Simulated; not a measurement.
**Ca2InN (Cmcm): projected density of states**

Aim: a projected density of states, for Ca2InN (Cmcm), run from a script.

Computed with an electronic-structure code through its Python package. Level of theory: DFT PBEsol+D3(BJ) with three-body term, plane waves, PAW.

### 1 Starting point

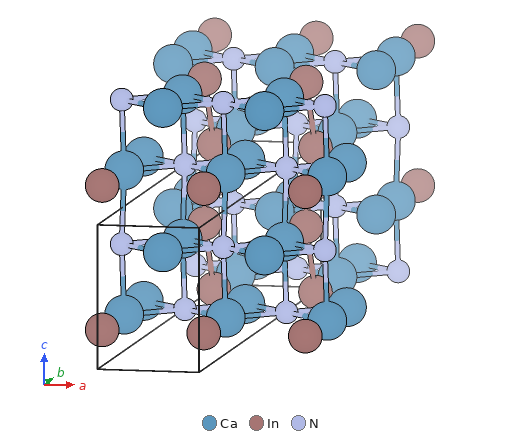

The structure that the script starts from, seen slightly off an axis (calcium blue, indium brown, nitrogen light blue). 2×1×2 cells are drawn. The cell is the conventional one. Atoms on cell faces are repeated.

The script holds or builds the structure itself.

### 2 The code

Contents of ca2inn_pdos.py:

```python
'''Projected density of states of Ca2InN.'''

import warnings

import dft
import numpy as np

vectors = np.array([
    [1.766, -10.102, 0.0],
    [1.766, 10.102, 0.0],
    [0.0, 0.0, 4.969],
])
system = (
    dft.Lattice.of(vectors)
    .atom('Ca', [0.78124, 0.21876, 0.25])
    .atom('Ca', [0.21876, 0.78124, 0.75])
    .atom('Ca', [0.62006, 0.37994, 0.25])
    .atom('Ca', [0.37994, 0.62006, 0.75])
    .atom('In', [0.96137, 0.03863, 0.25])
    .atom('In', [0.03863, 0.96137, 0.75])
    .atom('N', [0.19906, 0.80094, 0.25])
    .atom('N', [0.80094, 0.19906, 0.75])
)

calculation = (
    system.calculation()
    .functional('pbesol', dispersion='d3bjatm')
    .basis(420, xc_grid=3)
    .accuracy('medium')
    .kpoints(mesh=(5, 5, 3))
    .occupations(dft.OccupationsMethod.METHFESSEL_PAXTON, width=0.02)
    .scf(algorithm='direct_min')
    .scf(extra_bands=22)
    .density_of_states(projected=True, energy_step=0.1)
)
with warnings.catch_warnings(record=True) as caught:
    warnings.simplefilter('always')
    done = calculation.run(threads=1, backend='cpu')
print('warnings raised:', sorted(w.category.__name__ for w in caught) or 'none')
report = done.report

dos = done.density_of_states()
energy = np.asarray(dos.energies_ev) - dos.fermi_ev
curves = {}
for site in done.projected_density_of_states().sites:
    for shell in site.shells:
        weight = sum(np.sum(curve.g_bin_mean_per_ev, axis=0) for curve in shell.curves)
        name = f'{site.species} {shell.label}'
        curves[name] = curves.get(name, 0) + weight

print('E-EF   ' + ' '.join(f'{name:>8s}' for name in curves))
for e in np.arange(-6, 4 + 0.1, 1.0):
    print(f'{e:5.1f}  ' + ' '.join(f'{np.interp(e, energy, g):8.3f}' for g in curves.values()))
```

### 3 What the engine is handed

The engine receives this input:

```yaml
crystal:
  lattice:
    - [1.766, -10.102, 0.0]
    - [1.766, 10.102, 0.0]
    - [0.0, 0.0, 4.969]
  atoms:
    - { symbol: Ca, position: [0.78124, 0.21876, 0.25] }
    - { symbol: Ca, position: [0.21876, 0.78124, 0.75] }
    - { symbol: Ca, position: [0.62006, 0.37994, 0.25] }
    - { symbol: Ca, position: [0.37994, 0.62006, 0.75] }
    - { symbol: In, position: [0.96137, 0.03863, 0.25] }
    - { symbol: In, position: [0.03863, 0.96137, 0.75] }
    - { symbol: "N", position: [0.19906, 0.80094, 0.25] }
    - { symbol: "N", position: [0.80094, 0.19906, 0.75] }
accuracy: medium
basis:
  ecutwfc: 420.0
  xc_grid: 3
kpoints:
  mp_grid:
    grid: [5, 5, 3]
hamiltonian:
  xc: pbesol
  dispersion: d3bjatm
scf:
  algorithm: direct_min
  n_extra_bands: 22
  occupations:
    method: methfessel_paxton
    width: 0.02
output:
  dos:
    de: 0.1
    projected: true
```

### 4 Running it

Run with:

```bash
$ python ca2inn_pdos.py
```

The log of the run:

```text
warnings raised: none
E-EF      Ca 3S    Ca 4S    Ca 3P    In 5S    In 5P    In 4D     N 2S     N 2P
 -6.0     0.002    0.050    0.006    0.728    0.221    0.006    0.002    0.002
 -5.0     0.001    0.022    0.008    0.539    0.309    0.004    0.001    0.003
 -4.0     0.002    0.051    0.005    0.401    0.281    0.002    0.005    0.018
 -3.0     0.002    0.059    0.004    0.185    0.196    0.001    0.004    0.051
 -2.0     0.018    0.758    0.057    0.128    0.548    0.002    0.048    2.864
 -1.0     0.004    0.080    0.143    0.109    1.321    0.003    0.017   10.240
  0.0     0.000    0.020    0.011    0.157    1.936    0.006    0.002    0.215
  1.0     0.005    0.189    0.009    0.288    1.244    0.006    0.023    0.147
  2.0     0.006    0.713    0.011    0.186    0.545    0.004    0.032    0.236
  3.0     0.009    0.746    0.007    0.147    0.623    0.004    0.025    0.267
  4.0     0.007    0.480    0.005    0.107    0.898    0.002    0.029    0.178
```

It took 54 s on 1 thread of Arm Neoverse V2, shared host; peak memory 0.81 GiB.

### 5 What the engine kept of the run

The report of the run holds:

```tsv
item	value
SCF cycles in all	11
k-points solved	18
plane waves	3481
bands	60
valence electrons	76
free energy (eV)	-18990.91412
Fermi level (eV)	8.026
lowest empty less highest filled level on the mesh, by band count (eV)	-0.230
```

### 6 The density of states that the run wrote

From dos.tsv among the run's results, states per cell in windows of 2 eV from the Fermi level (on a coarse mesh the curve is spiky, and it ends where the bands solved end):

```tsv
from	to	states
-10	-8	0.00
-8	-6	1.31
-6	-4	1.80
-4	-2	4.09
-2	0	12.67
0	2	5.50
2	4	9.74
4	6	15.62
6	8	13.28
```

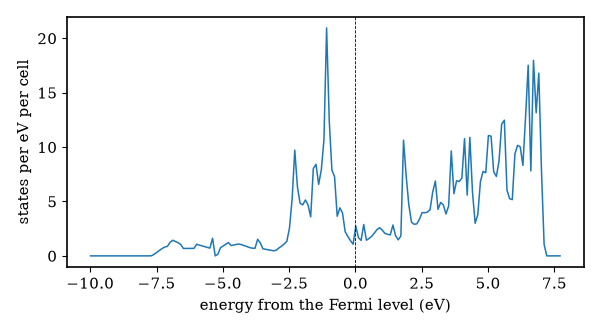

Density of states.

### 7 Outcome

| quantity | value |
| --- | --- |
| free energy | -18990.9141 eV (-2373.8643 eV/atom) |
| gap on the mesh | none |

**Reading.** The mesh shows no gap. What to keep in mind:
- The mesh is modest for a metal, so energies can be off by several to tens of meV an atom and pressures by half a GPa or more; differences at equal mesh fare better.
- The empty d shell of the heavier alkali and alkaline-earth atoms, which makes much of a conduction band, may have no channel.
- Curves are summed over the cell's atoms. Only shells that the potentials hold have channels, so projections don't add up to the total, least of all where a shell is missing (p of most metals); heights and places of peaks move with the mesh.
- The computed bands are complete only to about 6.8 eV above the Fermi level; beyond that the density of states is undercounted.
